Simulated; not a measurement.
The calculation's input:

```
crystal:
  lattice:
    - [2.6888480629, 0.0, 0.0]
    - [-1.3444240314, 2.3286107294, 0.0]
    - [0.0, 0.0, 8.777400168]
  atoms:
    - { symbol: Rh, position: [0.0, 0.0, 0.0] }
    - { symbol: Rh, position: [0.3333333333, 0.6666666667, 0.25] }
    - { symbol: Rh, position: [0.0, 0.0, 0.5] }
    - { symbol: Rh, position: [0.6666666667, 0.3333333333, 0.75] }
basis:
  ecutwfc: 500
kpoints:
  mp_grid: { grid: [24, 24, 6] }
hamiltonian:
  xc: r2scan
scf:
  occupations: { method: gaussian, width: 0.15 }
output:
  forces: true
  stress: true
  eigenvalues: true
  write_density: true
  write_potential: true
  elf: true
  volumetric_format: npy
```

Command:

```sh
dft run input.yaml --threads 1 --pin off --max-ram 2560MiB --backend cpu --events-out ev --progress --plain --runs-dir out
```

Below, planes, directions and counts refer to the conventional cell (a = 2.69 Å, b = 2.69 Å, c = 8.78 Å, α = 90.00°, β = 90.00°, γ = 120.00°).

Space group P6₃/mmc; a cell that goes back to a database of computed crystals (as listed there, or changed since), not necessarily the ambient phase; computed without spin polarisation.

The calculation used DFT r2SCAN, scalar-relativistic, plane waves, PAW.

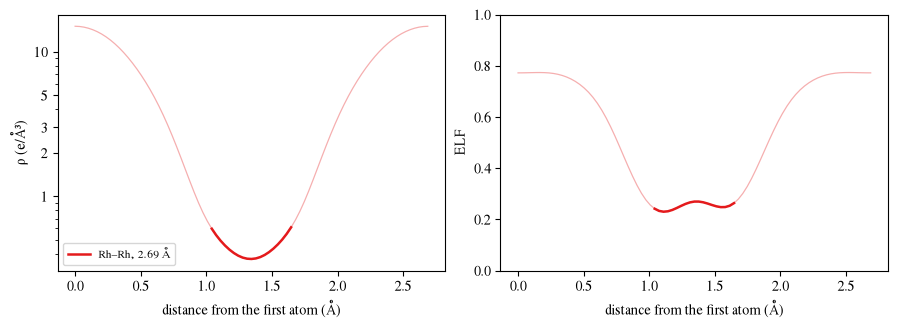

Rh. Valence pseudo-density and electron localisation function along straight lines between neighbouring atoms. Thin, pale parts lie inside the atomic spheres.

The density is the valence pseudo-density of a PAW calculation; it isn't the true density close to the nuclei.

What can be read from the curves?

Rh–Rh (2.69 Å): ρ is about 0.37 e/Å³ halfway; the ELF is about 0.25 at the midpoint: no shared electron pair shows on this line.

Time and hardware: the r2SCAN single point behind this (4 atoms in its input) needed 56 s (wall time) on one thread of Intel Xeon at 2.7 GHz, with a peak memory of 0.8 GiB. The host was shared, so the time is rough. The program was a development build.
